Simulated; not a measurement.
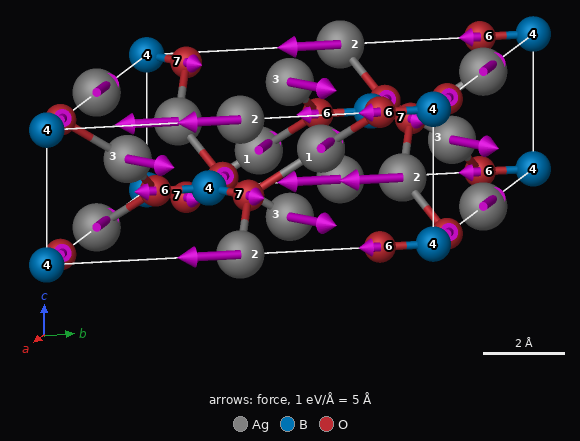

Starting geometry of solid Ag3BO3 (set up in R32) with the computed forces as purple arrows. A ball-and-stick model of the conventional cell (3 times the calculation's cell), seen slightly off an axis. Lengths and directions refer to the drawn axes.

The calculation used an electronic-structure code, DFT, PAW plane waves, PBE. (plane-wave cutoff 420 eV; k-point mesh 6 × 6 × 6; occupations fermi dirac; smearing width 0.1 eV; no spin polarisation; cell and atoms relaxed; at most 40 steps)

Question: What follows when this structure is relaxed?

Answer: It isn't relaxed: the largest force vector, on Ag atoms, is 0.33 eV/Å. The atoms end up moving mostly along the starting forces (cosine between the two patterns 0.90). The largest moves relative to the cell, 0.13 Å, are those of Ag atoms. By element the largest moves are Ag 0.13 Å, O 0.01 Å. B stays in place. Cell: a = b 9.923 → 10.129 Å (+2.1 %), c 3.398 → 3.297 Å (−3.0 %). Volume +1.1 %. Some distances before and after: Ag–O 2.136 → 2.202 Å, B–O 1.369 → 1.384 Å. Among the angles between lasting bonds that change: O–Ag–O 142.9° → 136.7°, Ag–O–Ag 117.1° → 120.8°. The space group stays R32 (No. 155). The energy falls by 95.8 meV per cell of the calculation in 8 accepted moves (10 points after the start). The largest force component goes from 0.33 to 0.0016 eV/Å. Pressure: 4.69 GPa at the start and 0.00 GPa at the end. The SCF was repeated twice at an unchanged geometry on a basis and grid sized afresh for the cell, which shifted the energy by 4.4 meV per cell of the calculation at most. Cost: 51 s on 1 thread of AMD EPYC 9R45 96-Core Processor (Zen 5) (shared host), peak memory 0.57 GiB.
